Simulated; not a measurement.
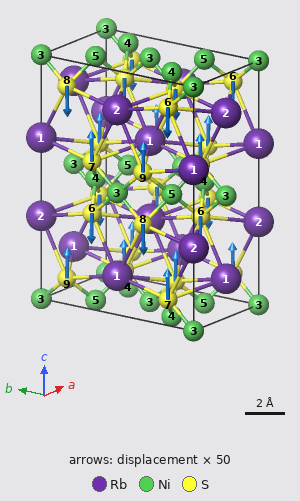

A relaxation of a crystal of Rb₂Ni₃S₄ (set up in Fmmm). The starting structure is drawn; blue arrows show the displacements (the part carried along by the change of the cell is left out), magnified 50 times.

Style: ball-and-stick. Shown: the conventional cell (4 times the calculation's cell), from a free direction. Lengths and directions refer to the drawn axes.

Case: volume × 0.94, shape and atoms relaxed.

These are results of DFT PBEsol, scalar-relativistic, plane waves, PAW, not measurements. Settings: plane-wave cutoff 420 eV; k-point mesh 6 × 6 × 6; occupations gaussian; smearing width 0.02 eV; no spin polarisation; cell relaxed at fixed volume; force threshold 0.01 eV/Å; at most 30 steps.

Question: Describe the change and its energy.

Answer: After 2 accepted moves (3 points after the start) the energy has fallen by 3.2 meV per atom. Largest force component: 0.45 eV/Å at the start, 0.0056 eV/Å at the end. The pressure goes from 3.31 to 1.77 GPa. The SCF was repeated once at an unchanged geometry on a basis and grid sized afresh for the cell, which shifted the energy by less than 0.05 meV per atom at most. The largest moves relative to the cell, 0.034 Å, are those of S6, S7, S8 and S9. S6 goes along −c. Largest moves by element: S 0.034 Å, Rb 0.006 Å. Ni stays in place. The drawn cell changes at constant volume: a 5.719 → 5.748 Å (+0.5 %), b 9.715 → 9.782 Å (+0.7 %), c 13.181 → 13.024 Å (−1.2 %). Some distances before and after: Rb1–S6 3.474 → 3.412 Å, Ni3–S6 2.154 → 2.174 Å, Ni4–S6 2.160 → 2.178 Å, Rb1–S7 3.305 → 3.318 Å. The space group stays Fmmm (No. 69).

Limits of the set-up: an element that often carries a moment was run without spin polarisation.

A run of the PBEsol fixed-volume relaxation behind this (9 atoms in its input) needed 48 s of wall time on 2 threads of Intel Xeon Platinum 8488C (Sapphire Rapids), with a peak memory of 0.81 GiB. Command: `dft run input.yaml --threads 2 --pin off --max-ram 5120MiB --backend cpu --events-out ev --progress --plain --runs-dir out`. The host was shared with other jobs. The program was a development build.
